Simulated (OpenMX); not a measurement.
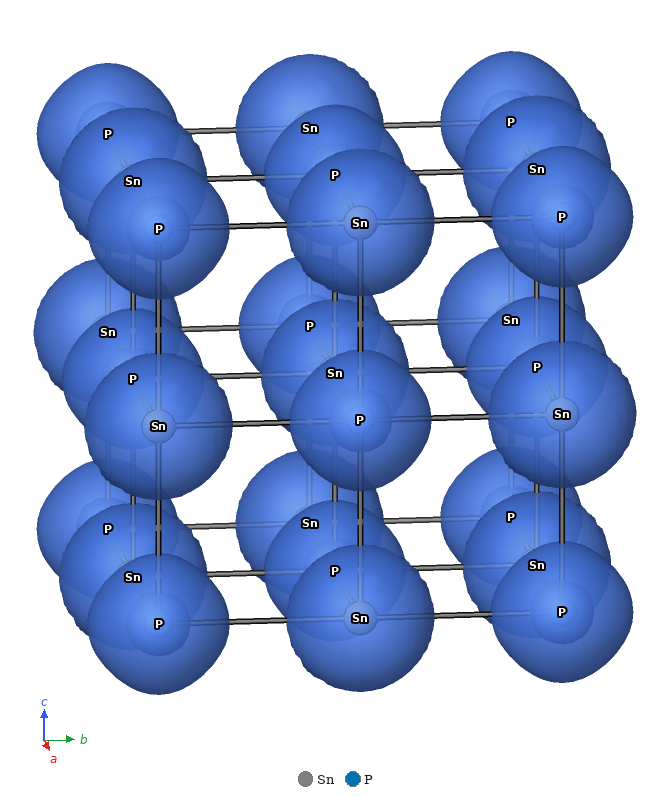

*SnP. Isosurface of the valence charge density (pseudo) at 0.5 e/Å³ (blue), seen at an oblique angle. Sticks mark near contacts.*

Space group Fm-3m; a structure from a database of computed crystals, not necessarily the ambient phase.

Level of theory: OpenMX 3.8.5, OpenMX Kohn-Sham DFT of a periodic cell, PBE with D2, spin-orbit coupling, OpenMX 2013 PBE set.

Core electrons are replaced by pseudopotentials, and the valence fields are smoothed inside the atomic spheres.

Question: How is the density connected at this value?

Answer: At this value the density breaks into separate islands; it holds about 65 % of the electrons treated as valence. It bridges none of the near contacts. It is pinched off along the shortest Sn–P (2.78 Å) contacts. On the grid the lowest density along these lines, outside the cores, is 0.3 e/Å³ (Sn–P, 2.78 Å).

Cost: the OpenMX run behind this (2 atoms in its input) took 9.1 min of wall time on one thread of Intel Xeon 6975P-C (Granite Rapids). The command was `openmx SnP.dat -nt 1 > SnP.std`. The host was shared with other jobs.
